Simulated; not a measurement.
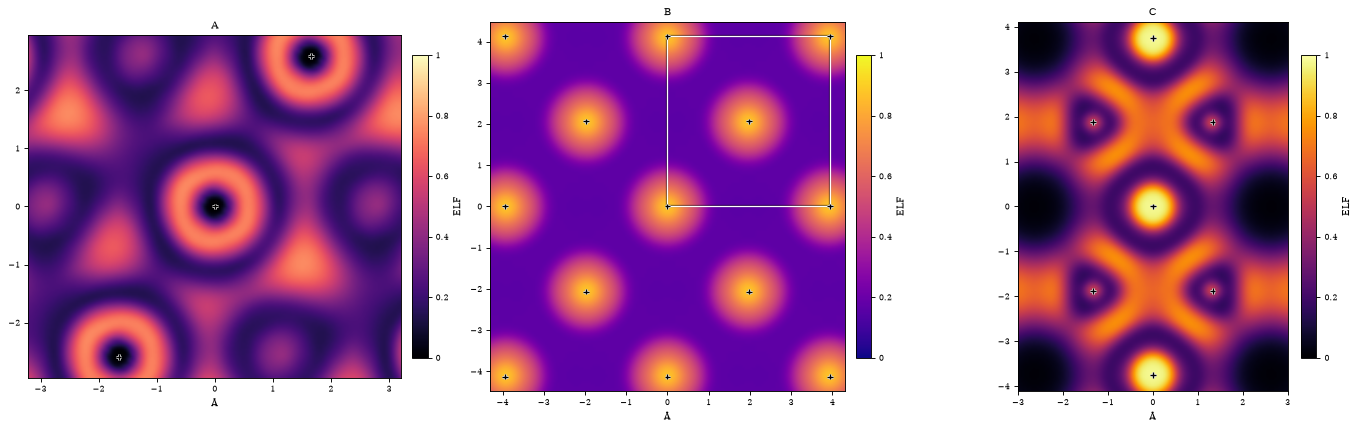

The ELF of 3 systems, each on a plane through atoms (crosses mark nuclei in the plane).

Computed with DFT PBEsol, scalar-relativistic, plane waves, PAW.

System 1: Ta₂N, the (001) plane of the calculation cell. Space group P-3m1; a cell that goes back to a database of computed crystals (as listed there, or changed since), not necessarily the ambient phase.

```yaml
crystal:
  lattice:
    - [-1.53931, -2.66616, -4.82326]
    - [-1.53931, -2.66616, 4.82326]
    - [-3.07862, 5.33232, 0.00000]
  atoms:
    - { symbol: Ta, position: [0.79354, 0.53979, 0.83333] }
    - { symbol: Ta, position: [0.79354, 0.53979, 0.33333] }
    - { symbol: Ta, position: [0.29354, 0.03979, 0.83333] }
    - { symbol: Ta, position: [0.29354, 0.03979, 0.33333] }
    - { symbol: Ta, position: [0.20646, 0.46021, 0.16667] }
    - { symbol: Ta, position: [0.20646, 0.46021, 0.66667] }
    - { symbol: Ta, position: [0.70646, 0.96021, 0.16667] }
    - { symbol: Ta, position: [0.70646, 0.96021, 0.66667] }
    - { symbol: N, position: [0.50000, 0.50000, 0.50000] }
    - { symbol: N, position: [0.50000, 0.50000, 0.00000] }
    - { symbol: N, position: [0.00000, 0.00000, 0.50000] }
    - { symbol: N, position: [0.00000, 0.00000, 0.00000] }
```

System 2: CoSi₂, the (110) plane of the conventional cell. Space group Fm-3m; computed without spin polarisation.

```
CELL_PARAMETERS angstrom
5.31251 0.00000 0.00000
0.00000 5.31251 0.00000
0.00000 0.00000 5.31251
ATOMIC_POSITIONS crystal
Co 0.00000 0.00000 0.00000
Co 0.50000 0.50000 0.00000
Co 0.50000 0.00000 0.50000
Co 0.00000 0.50000 0.50000
Si 0.25000 0.25000 0.25000
Si 0.75000 0.75000 0.25000
Si 0.75000 0.25000 0.75000
Si 0.25000 0.75000 0.75000
Si 0.75000 0.25000 0.25000
Si 0.25000 0.75000 0.25000
Si 0.25000 0.25000 0.75000
Si 0.75000 0.75000 0.75000
```

System 3: Ag, the (110) plane of the conventional cell. Space group Immm; a structure from a database of computed crystals, not necessarily the ambient phase; changed on purpose from its base cell (uniaxial strain along a, b, c and atoms relaxed: +3.0 %).

```yaml
crystal:
  lattice:
    - [2.03668, -2.03668, 0.00000]
    - [2.08803, 2.08803, 0.00000]
    - [0.00000, 0.00000, 3.94746]
  atoms:
    - { symbol: Ag, position: [0.00000, 0.00000, 0.00000] }
    - { symbol: Ag, position: [0.50000, 0.50000, 0.50000] }
```

Question: Which map belongs to which system?

Answer: Panel A is system 1, Ta₂N: the plane holds Ta. Panel B is system 3, Ag: the plane holds Ag. Ag–Ag (2.85 Å): the ELF is about 0.15 at the midpoint; no shared electron pair shows on this line. Panel C is system 2, CoSi₂: the plane holds Co and Si. Co–Si (2.30 Å): the ELF peaks at about 0.75 in the valence shell of Si, 0.9 Å from its nucleus, and is about 0.50 at the midpoint.

Timing: of two of the runs behind this (PBEsol cell relaxation; inputs of 2 to 3 atoms), the shorter needed 44 s of wall time and the longer 75 s, on one thread of AMD EPYC 7R43 (Zen 3) or Intel Xeon 6975P-C (Granite Rapids). Launch command: `dft run input.yaml --threads 1 --pin off --max-ram 2560MiB --backend cpu --events-out ev --progress --plain --runs-dir out`. The hosts were shared with other jobs. The program was a development build.
